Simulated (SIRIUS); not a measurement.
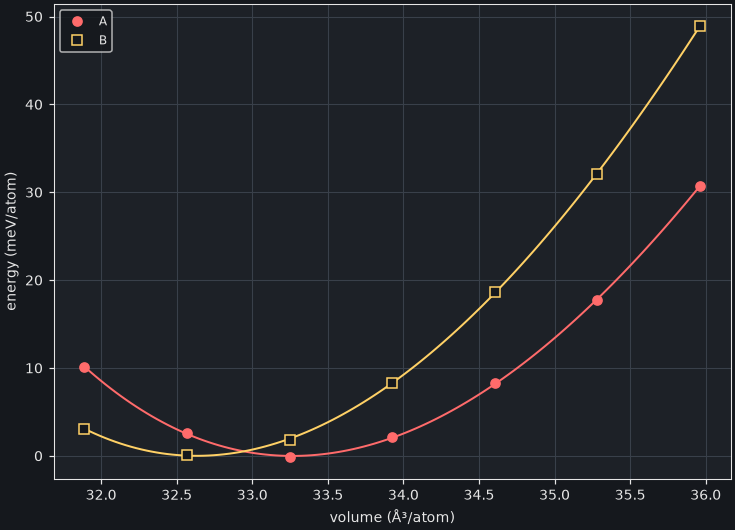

The figure compares two calculations of the energy against volume, each curve from its own zero. The first is for Te, space group P3_121 (No. 152).

The cell holds 3 atoms.

Calculation (SIRIUS 7.12.0): all-electron LAPW DFT, no spin polarisation; energies at scaled volumes of the given cell, shape and fractions fixed, counted from the fit's minimum, third-order Birch-Murnaghan fit. Level: PBEsol.

| setting | value |
| --- | --- |
| k mesh | 7×7×5 |
| occupations | Fermi–Dirac |
| smearing width | 0.05 eV |
| potentials | all electron FP LAPW |
| program settings | basis apw+lo standard, gk cutoff 3.31 1/bohr, pw cutoff 20 1/bohr |

In the second, the level changes from PBEsol to LDA.

> Which of A and B is the second calculation, and what did the change do?

B. The equilibrium volume falls from 33.27 to 32.63 Å³/atom (−1.9 %) and the bulk modulus rises from 52.6 to 55.9 GPa (+6.3 %).

For both, limits of the calculation: the atomic fractions, and in a volume scan the shape, are frozen while scaling, which makes layered, chain and framework solids too stiff.

V0 and the bulk modulus come from third-order Birch–Murnaghan fits.

Wall time of the runs with 3 atoms in the input: LDA equation of state, 8 min on one thread of Intel Xeon 6975P-C (Granite Rapids); PBEsol equation of state, 15 min on one thread of Intel Xeon Platinum 8488C (Sapphire Rapids). Each time covers all that its run computed. The hosts were shared with other jobs, which can slow a run.
